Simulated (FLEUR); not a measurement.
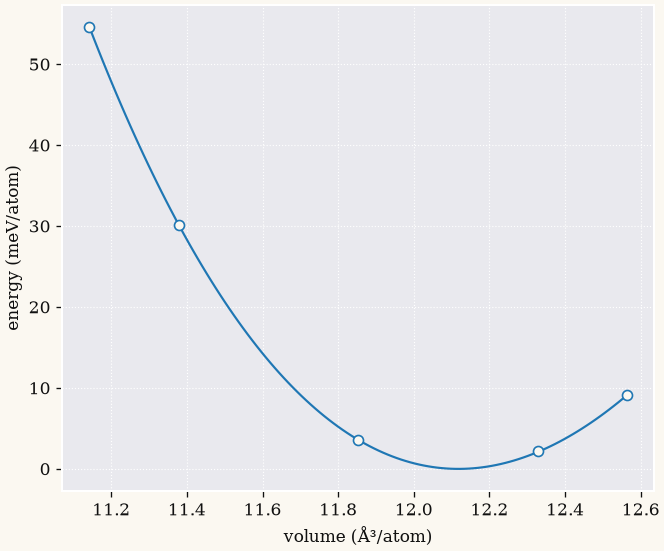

Calculation (FLEUR MaX-R8.1 (later development tree)): all-electron LAPW DFT, collinear spins; energies at scaled volumes of the given cell, shape and fractions fixed, counted from the fit's minimum, third-order Birch-Murnaghan fit. Level: WC, collinear spin.

- k mesh: 9×9×9
- occupations: Fermi–Dirac
- smearing width: 0.05 eV
- potentials: all electron
- program settings: basis FLAPW, kmax 4.77 1/bohr

The given structure:
```
Tb O
1.0
     0.00000    2.61000    2.61000
     2.61000    0.00000    2.61000
     2.61000    2.61000    0.00000
Tb O
1 2
Direct
  0.00000 0.00000 0.00000
  0.75000 0.75000 0.75000
  0.25000 0.25000 0.25000
```

**Figure.** Energy against volume for TbO₂, space group Fm-3m (No. 225).

A third-order Birch–Murnaghan fit gives V0 = 12.12 Å³/atom, B0 = 190 GPa and B′ = 4.6. The energy is 54.59 meV/atom at volume 11.14 Å³/atom and 9.12 meV/atom at 12.56 Å³/atom; the lowest computed point is at volume 12.33 Å³/atom (2.14 meV/atom).

Limits of the calculation: may lie on a higher state.
